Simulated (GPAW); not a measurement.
Input

```
from ase import Atoms
from ase.dft.bandgap import bandgap
from ase.io import write
from ase.units import Bohr, GPa
from gpaw import GPAW, PW
from gpaw.elf import elf_from_dft_calculation

atoms = Atoms(['Sb', 'Sb'],
              cell=[[0.0, -2.37124252, -2.37124252],
                    [-2.37124252, 0.0, -2.37124252],
                    [2.37124252, 2.37124252, -4.74248504]],
              scaled_positions=[[0.48982044, 0.45773603, 0.56014569],
                                [0.01017956, 0.04226397, 0.93985431]],
              pbc=True)

calc = GPAW(mode=PW(600),
            xc='PBE',
            kpts={'size': (9, 9, 5), 'gamma': True},
            occupations={'name': 'fermi-dirac', 'width': 0.05},
            nbands=25,
            convergence={'density': 1e-05, 'energy': 1e-05},
            maxiter=150,
            txt='gpaw.txt')
atoms.calc = calc
energy = atoms.get_potential_energy()
forces = atoms.get_forces()
stress = atoms.get_stress()
calc.write('gs.gpw')
write('result.traj', atoms)
print(f'Energy: {energy:.6f} eV')
print('Forces (eV/A):')
print(forces.round(4))
print('Stress (GPa):', (stress / GPa).round(3))
print('Fermi level:', round(calc.get_fermi_level(), 4), 'eV')
print(f'Gap: {bandgap(calc)[0]:.4f} eV, direct: {bandgap(calc, direct=True)[0]:.4f} eV')

# fields on the real-space grid
write('density.cube', atoms, data=calc.get_pseudo_density() * Bohr**3)
write('potential.cube', atoms, data=calc.get_electrostatic_potential())
write('elf.cube', atoms, data=elf_from_dft_calculation(calc).data)
```

Run with:

```sh
OMP_NUM_THREADS=1 python run.py
```

Below, planes, directions and counts refer to the standardised cell (a = 5.81 Å, b = 3.35 Å, c = 5.81 Å, α = 90.00°, β = 109.47°, γ = 90.00°).

Space group P-1; a cell that goes back to a database of computed crystals (as listed there, or changed since), not necessarily the ambient phase; not relaxed (largest force 1.9 eV/Å); computed pressure about 13 GPa in this cell.

Level of theory: Kohn-Sham DFT of a periodic cell, PBE, GPAW PAW data sets (gpaw-data 1.2.1) in GPAW.

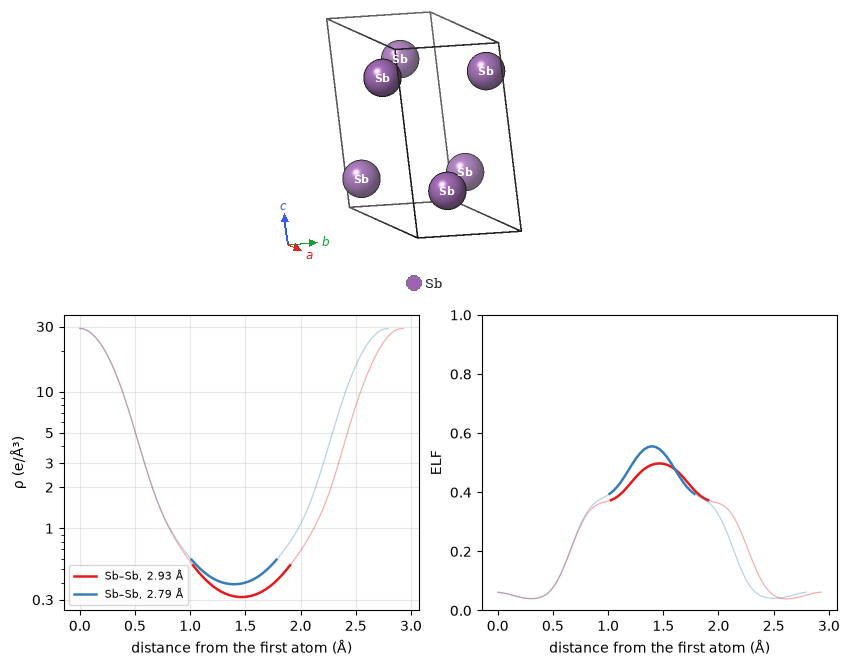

Sb. Valence electron density and ELF along straight lines between neighbouring atoms. Thin, pale parts lie inside the atomic spheres. The structure is drawn too.

The density is the valence pseudo-density of a PAW calculation; it isn't the true density close to the nuclei.

**Compare the contacts.**

Sb–Sb (2.93 Å): ρ at the midpoint is about 0.31 e/Å³; the ELF is about 0.50 at the midpoint.
Sb–Sb (2.79 Å): ρ is about 0.39 e/Å³ halfway; the ELF reaches about 0.55 near the midpoint.

Cost: the PBE single point behind this (2 atoms in its input) took 1.9 min (wall time) on one thread of Intel Xeon Platinum 8488C (Sapphire Rapids). The host was shared with other jobs, which can slow a run.
